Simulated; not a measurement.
## Single-point calculation, with input and output: MgCdTe2

MgCdTe2 (P3m1, 8 atoms in the cell), computed with DFT, PBE, plane waves, PAW, no spin polarisation.

The structure derives from a Materials Project entry. Figures and captions count atoms from 1; the log counts them from 0 in places.

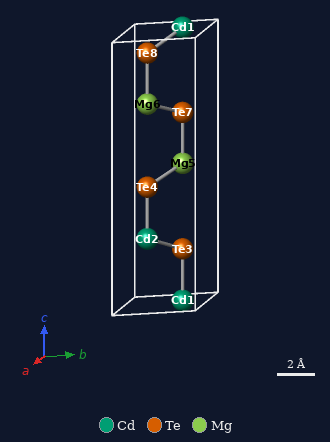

Fig. 1: The structure as given in the input (ball-and-stick view of the cell of the calculation, seen slightly off an axis; atoms are numbered from 1 in the order of the input).

## Input file
```yaml
crystal:
  lattice:
    - [4.645090936, 0.0, 0.0]
    - [-2.322545468, 4.0227667535, 0.0]
    - [0.0, 0.0, 15.1568603162]
  atoms:
    - { symbol: Cd, position: [0.3333333333, 0.6666666667, -0.0014322156] }
    - { symbol: Cd, position: [0.6666666667, 0.3333333333, 0.2528150003] }
    - { symbol: Te, position: [0.3333333333, 0.6666666667, 0.1878735979] }
    - { symbol: Te, position: [0.6666666667, 0.3333333333, 0.4422035229] }
    - { symbol: Mg, position: [0.3333333333, 0.6666666667, 0.5010304106] }
    - { symbol: Mg, position: [0.6666666667, 0.3333333333, 0.7467260876] }
    - { symbol: Te, position: [0.3333333333, 0.6666666667, 0.6874687006] }
    - { symbol: Te, position: [0.6666666667, 0.3333333333, 0.9333148958] }
basis:
  ecutwfc: 420
kpoints:
  mp_grid: { grid: [4, 4, 1] }
hamiltonian:
  xc: pbe
scf:
  occupations: { method: gaussian, width: 0.02 }
  initial_density: { chi_scale: 0.1 }
output:
  forces: true
  eigenvalues: true
  stress: true
```

Run as:
```bash
dft run input.yaml --threads 2 --pin off --max-ram 5120MiB --backend cpu --events-out ev --progress --plain --runs-dir out
```

## What the program printed
```
Engine: dft, aarch64-unknown-linux-gnu
Pseudopotentials: kind: paw
Pseudopotential: Cd, paw, valence charge 20, recommended cutoff 420 eV (normal), Cd.paw
Pseudopotential: Te, paw, valence charge 16, recommended cutoff 420 eV (normal), Te.paw
Pseudopotential: Mg, paw, valence charge 10, recommended cutoff 420 eV (normal), Mg.paw
Functional definition: PBE
  parameter kappa = 0.804
  parameter beta = 0.06672455060314922
  exchange = pbe_x(kappa = kappa, mu = beta*pi^2/3)
  correlation = pbe_c(beta = beta)
Crystal: 8 atoms, lattice volume = 283.223 Å³
Basis set: ecut = 420 eV, 5577 PW (Γ), exchange–correlation on 64×64×216 points (8 copies of the dense FFT grid, shifted against one another)
Bands: 75, of which v1, the nominal top of the filled ones, is band 62 counted from 1 (61 counted from 0)
Symmetry: 6 space group operations
Space group: P3m1 (ITA 156), of the structure as read, at distance tolerance 6.6e-5 Å
k-points: 4 of 16 (time reversal used)
Non-local potential: Cd, projectors of the file, l = 0: 3, l = 1: 2, l = 2: 2, l = 3: 1
Non-local potential: Te, projectors of the file, l = 0: 2, l = 1: 2, l = 2: 2, l = 3: 2
Non-local potential: Mg, projectors of the file, l = 0: 3, l = 1: 2, l = 2: 1
PAW form: soft (Blöchl's): semilocal exchange-correlation on the pseudo side does not see the compensation charge
PAW one-centre angular grid: Cd, 590 points (default); XC on 64 Gauss nodes
PAW one-centre angular grid: Te, 590 points (default); XC on 64 Gauss nodes
PAW one-centre angular grid: Mg, 110 points (default); XC on 64 Gauss nodes
Initial density: superposition of atomic densities (chi_scale 0.1, normalization cell, long waves kept (reshape's long-wave potential 0.36 eV rms))
Initial wavefunctions: pseudopotential atomic-orbital guess
Functional: x = pbe(κ = 0.804, μ = 0.2195149727645171), c = pbe(β = 0.06672455060314922)
SCF iter   1: F=—  HF=-48282.033212 eV  |F-HF|=—  |Δ(HF+E_count)|=         —  Δρ=2.57e-2  dr2=2.43e0  ethr=3.10e-3  ⟨swp⟩=7.2  Hψ=1184  notcnv=0  defer=4
preconditioner: auto → Resta (q_TF=auto, 2.377 Å⁻¹)  ε∞=3.6  [insulator: Δε(μ)=0.678 eV  Ē_g=9.918 eV  σ=0.020 eV  W_gap=1.00  n_scr=64 (ndim 8)  ℏωp=15.9 eV  f_vac=0.115  D(μ)=0.00/eV (n_scr^D=0)  ε∞_Penn≈3.6]
SCF iter   2: F=—  HF=-48281.610970 eV  |F-HF|=—  |Δ(HF+E_count)|=   4.22e-1  Δρ=1.22e-2  dr2=3.99e-1  ethr=1.96e-3  ⟨swp⟩=3.2  Hψ=580  notcnv=0  defer=29
SCF iter   3: F=—  HF=-48281.601959 eV  |F-HF|=—  |Δ(HF+E_count)|=   9.01e-3  Δρ=4.37e-3  dr2=6.11e-2  ethr=3.22e-4  ⟨swp⟩=2.2  Hψ=323  notcnv=0  defer=17
automatic band count: iteration 3 solves 72 bands in place of 75: the levels show a gap, and the empty bands left out lie too high to hold charge; the band table lists the bands solved (type scf.n_extra_bands for more)
SCF iter   4: F=—  HF=-48281.613212 eV  |F-HF|=—  |Δ(HF+E_count)|=   1.13e-2  Δρ=8.58e-4  dr2=2.80e-3  ethr=4.93e-5  ⟨swp⟩=3.0  Hψ=466  notcnv=0  defer=17
SCF iter   5: F=—  HF=-48281.615502 eV  |F-HF|=—  |Δ(HF+E_count)|=   2.29e-3  Δρ=3.49e-4  dr2=5.72e-4  ethr=2.26e-6  ⟨swp⟩=2.0  Hψ=526  notcnv=0  defer=17
SCF iter   6: F=—  HF=-48281.616405 eV  |F-HF|=—  |Δ(HF+E_count)|=   9.04e-4  Δρ=1.70e-4  dr2=1.05e-4  ethr=4.62e-7  ⟨swp⟩=2.0  Hψ=525  notcnv=0  defer=17
SCF iter   7: F=—  HF=-48281.616486 eV  |F-HF|=—  |Δ(HF+E_count)|=   8.08e-5  Δρ=4.51e-5  dr2=8.32e-6  ethr=8.50e-8  ⟨swp⟩=2.0  Hψ=519  notcnv=0  defer=17
SCF iter   8: F=—  HF=-48281.616681 eV  |F-HF|=—  |Δ(HF+E_count)|=   1.94e-4  Δρ=1.20e-5  dr2=6.00e-7  ethr=6.71e-9  ⟨swp⟩=2.2  Hψ=436  notcnv=0  defer=17
SCF iter   9: F=-48281.616682 eV  HF=-48281.616682 eV  |F-HF|=8.84e-8  |Δ(HF+E_count)|=   1.76e-6  Δρ=4.10e-6  dr2=7.29e-8  ethr=8.06e-11  ⟨swp⟩=13.2  Hψ=1429  notcnv=0
SCF 1 converged in 9 iterations: F = -48281.616682 eV  dr2 = 7.29e-8
  greatest PAW one-centre occupation: 1.000 electrons in one spin orbital (limit 2), on the Cd atom at site 1 (counted from 0), in its partial waves of l = 0
```

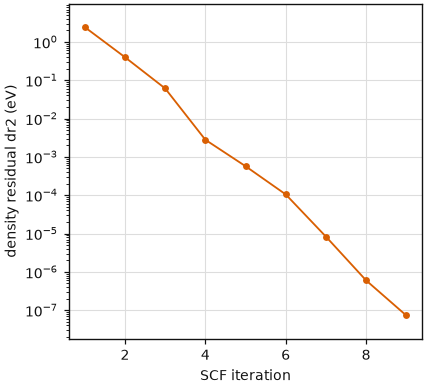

Fig. 2: Convergence of the self-consistent field: density residual dr2 against the SCF iteration. The residual falls at every step.

```
SCF converged after 9 iterations
Free energy (F): -48281.616682 eV
Harris-Foulkes:  -48281.616682 eV  (|F-HF|=8.84e-8)
Internal energy: -48281.616682 eV  (E = F + TS)
E sigma→0 (E₀):  -48281.616682 eV
Fermi energy:    6.152048 eV
--- Per-component energies (eV) ---
  E_band       = -2993.855372
  E_kinetic    = 1881.323383
  E_local      = -19031.137662  (includes V_loc(G=0)·N_el)
  E_nonlocal   = -981.610943
  E_hartree    = 9366.169372
  E_xc         = -906.992660
  E_vxc        = -932.466536  (∫ρ·V_xc dr)
  E_paw        = -27404.088229  (= ΣΔE_a)
  E_vpaw       = -2662.307196  (= ΣTr[D̂ρ^β])
  E_aug_tail   = -0.000710  (compensation charges beyond the density's cutoff)
  E_ewald      = -11205.279233
  E_smearing   = -0.000000  (= −TS)
  E_closure    = 0.000000  (closes the sum)
  Σ components = -48281.616682   (vs F -48281.616682, Δ=0.00e0)
--- Forces (eV/Å), atoms counted from 1 ---
  atom   1  Cd     0.00000000    -0.00000000     0.01540630
  atom   2  Cd     0.00000000     0.00000000     0.01019477
  atom   3  Te     0.00000000    -0.00000000    -0.01961023
  atom   4  Te     0.00000000    -0.00000000    -0.00118688
  atom   5  Mg    -0.00000000     0.00000000     0.00867629
  atom   6  Mg     0.00000000     0.00000000     0.01380237
  atom   7  Te    -0.00000000     0.00000000    -0.00381097
  atom   8  Te     0.00000000     0.00000000    -0.02356129
  max |Σ_I F_I| component: 8.96e-5 eV/Å
--- Stress (GPa, compression-positive) ---
        0.105633       0.000000       0.000000
        0.000000       0.105633       0.000000
        0.000000       0.000000      -0.120139
  P = ⅓ Tr σ = 0.0304 GPa (0.304 kbar)
--- Band table (eV) ---
  k-point 0: bands = ["-96.3510", "-96.3359", "-70.0640", "-70.0625", "-57.4147", "-57.4131", "-57.4131", "-57.3996", "-57.3982", "-57.3982", "-36.8196", "-36.8185", "-36.8175", "-36.8175", "-36.8157", "-36.8157", "-30.2208", "-30.2151", "-30.2151", "-30.2065", "-30.2065", "-30.1316", "-30.1316", "-30.1086", "-30.1086", "-30.1071", "-30.0601", "-30.0464", "-30.0464", "-30.0202", "-30.0202", "-29.9570", "-29.9570", "-29.9563", "-29.9494", "-29.9494", "-5.1263", "-4.9296", "-4.8679", "-4.5715", "-2.4352", "-2.4352", "-2.4061", "-2.4061", "-2.3582", "-2.2441", "-2.2441", "-2.2212", "-2.2212", "-2.0971", "1.7388", "3.1158", "3.1655", "4.6723", "4.6723", "4.9176", "4.9176", "5.2049", "5.2049", "5.3803", "5.5513", "5.5513", "6.7526", "7.4617", "8.1844", "8.2482", "10.3087", "10.3087", "10.5430", "10.6338", "10.6338", "10.6572"]
  k-point 1: bands = ["-96.3510", "-96.3359", "-70.0640", "-70.0624", "-57.4147", "-57.4132", "-57.4131", "-57.3996", "-57.3982", "-57.3982", "-36.8196", "-36.8185", "-36.8176", "-36.8175", "-36.8158", "-36.8157", "-30.2207", "-30.2152", "-30.2151", "-30.2065", "-30.2063", "-30.1316", "-30.1314", "-30.1087", "-30.1086", "-30.1070", "-30.0600", "-30.0465", "-30.0464", "-30.0202", "-30.0199", "-29.9571", "-29.9568", "-29.9561", "-29.9494", "-29.9493", "-4.9644", "-4.8047", "-4.7063", "-4.4542", "-2.4019", "-2.3853", "-2.3684", "-2.3363", "-2.2732", "-2.2529", "-2.2403", "-2.2167", "-2.2094", "-1.9868", "1.9423", "2.6471", "2.7659", "3.2999", "3.5790", "4.2711", "4.2764", "4.2860", "4.6108", "4.7365", "5.0081", "5.1804", "8.0925", "8.3905", "8.8409", "8.9005", "9.8846", "9.9742", "10.2142", "10.5886", "10.8021", "11.2424"]
  k-point 2: bands = ["-96.3510", "-96.3359", "-70.0640", "-70.0624", "-57.4147", "-57.4132", "-57.4132", "-57.3996", "-57.3982", "-57.3982", "-36.8196", "-36.8185", "-36.8176", "-36.8175", "-36.8158", "-36.8157", "-30.2206", "-30.2153", "-30.2150", "-30.2065", "-30.2061", "-30.1316", "-30.1312", "-30.1087", "-30.1086", "-30.1068", "-30.0598", "-30.0466", "-30.0464", "-30.0203", "-30.0197", "-29.9573", "-29.9567", "-29.9560", "-29.9495", "-29.9493", "-4.8078", "-4.6833", "-4.5026", "-4.3370", "-2.3759", "-2.3683", "-2.3355", "-2.2853", "-2.2702", "-2.2269", "-2.2230", "-2.2059", "-1.9563", "-1.8503", "1.5903", "1.7463", "2.1297", "2.4662", "3.2262", "3.9520", "4.2375", "4.3263", "4.3288", "4.3760", "4.3796", "4.8669", "7.9601", "8.0012", "8.3659", "8.7465", "9.3932", "9.4810", "9.6709", "10.7224", "11.3805", "11.7794"]
  k-point 3: bands = ["-96.3510", "-96.3359", "-70.0640", "-70.0624", "-57.4147", "-57.4132", "-57.4132", "-57.3996", "-57.3982", "-57.3982", "-36.8196", "-36.8185", "-36.8176", "-36.8176", "-36.8158", "-36.8157", "-30.2206", "-30.2152", "-30.2151", "-30.2064", "-30.2062", "-30.1315", "-30.1313", "-30.1087", "-30.1086", "-30.1068", "-30.0598", "-30.0466", "-30.0464", "-30.0202", "-30.0199", "-29.9571", "-29.9568", "-29.9560", "-29.9494", "-29.9493", "-4.8088", "-4.6849", "-4.5061", "-4.3358", "-2.3848", "-2.3570", "-2.3393", "-2.2664", "-2.2592", "-2.2547", "-2.2244", "-2.2231", "-1.9706", "-1.8297", "1.7720", "1.9563", "2.4118", "2.6060", "3.3401", "3.3729", "3.6833", "3.7080", "4.2783", "4.3534", "4.4978", "4.5147", "8.6052", "8.6840", "9.2346", "9.6772", "9.9882", "10.3356", "10.4329", "10.6524", "11.0786", "11.1555"]
```

## Key numbers

```tsv
quantity	value
outcome	converged
space group (tolerance 0.01 Å)	P3m1 (156)
electrons treated	124
free energy	−48281.6167 eV
Fermi energy	6.152 eV
gap on the k-point mesh	1.20 eV
pressure	0.03 GPa
largest force (length of the vector)	0.024 eV/Å
hardware	2 threads of Arm Neoverse V1, 24 GiB of memory available, shared host
wall time	4.7 s (CPU time 8.6 s)
peak memory	0.52 GiB
```

Settings chosen away from the usual ones: scf.initial_density.chi_scale set to 0.1; kpoints.mp_grid.grid set to [4, 4, 1] (from [6, 6, 2]). These settings are looser than, or depart from, a standard set-up, so the numbers are not reference values for this system.
